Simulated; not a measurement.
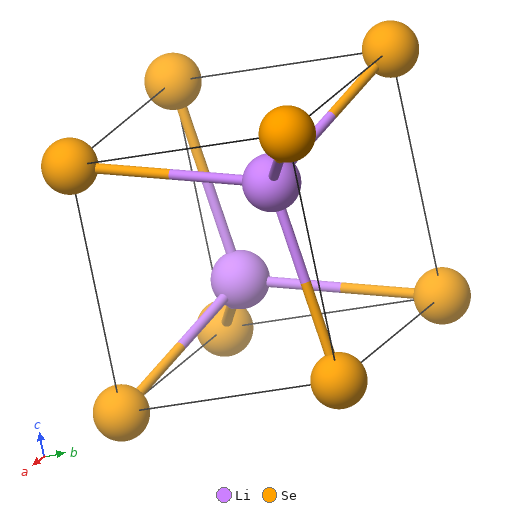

System: Li₂Se, space group Fm-3m (No. 225). The picture shows the cell.

The given structure:
```yaml
crystal:
  lattice:
    - [0.00000, 3.00250, 3.00250]
    - [3.00250, 0.00000, 3.00250]
    - [3.00250, 3.00250, 0.00000]
  atoms:
    - { symbol: Li, position: [0.25000, 0.25000, 0.25000] }
    - { symbol: Li, position: [0.75000, 0.75000, 0.75000] }
    - { symbol: Se, position: [0.00000, 0.00000, 0.00000] }
```

Method: biaxial strain in the xy plane and strain along z of a crystal, fractional coordinates fixed, by plane-wave density functional theory with PAW datasets, free energies less that of the undisturbed cell. Level: PBE, no spin polarisation.

wave cutoff 420 eV; k mesh 8×8×8; occupations Gaussian; smearing width 0.05 eV; k shift (0, 0, 0) (mesh steps); start as given.

Predict the map of the energy change over strain zz and strain xx = yy. The grid: strain zz −0.05, −0.025, 0, 0.025, 0.05 ; strain xx = yy −0.05, −0.025, 0, 0.025, 0.05.

At the origin the energy is lower than all eight neighbouring grid points, so a minimum lies at or close to the given structure. The energy change is least, 0.00 meV/atom, at strain zz of 0 and strain xx = yy of 0, and largest, 50.00 meV/atom, at strain zz of −0.05 and strain xx = yy of −0.05. Near the origin the softest direction lies along strain zz, turned by about 17° so that strain xx = yy takes the opposite sign; the curvature across the valley is 3.2 times that along it.

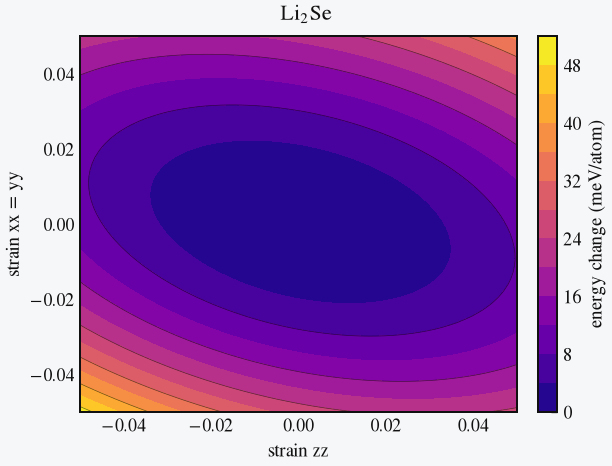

Limits of the calculation: reference crystal is not relaxed.

Time and hardware: 25 of the runs behind this (PBE single point; inputs of 3 atoms) took 1.5 to 3.9 s of wall time each (median 2.8 s), on one thread of Arm Neoverse V1. Launch command: `dft run input.yaml --threads 1 --pin off --max-ram 2560MiB --backend cpu --events-out ev --progress --plain --runs-dir out`. The hosts were shared, so the times are rough. The program was a development build.
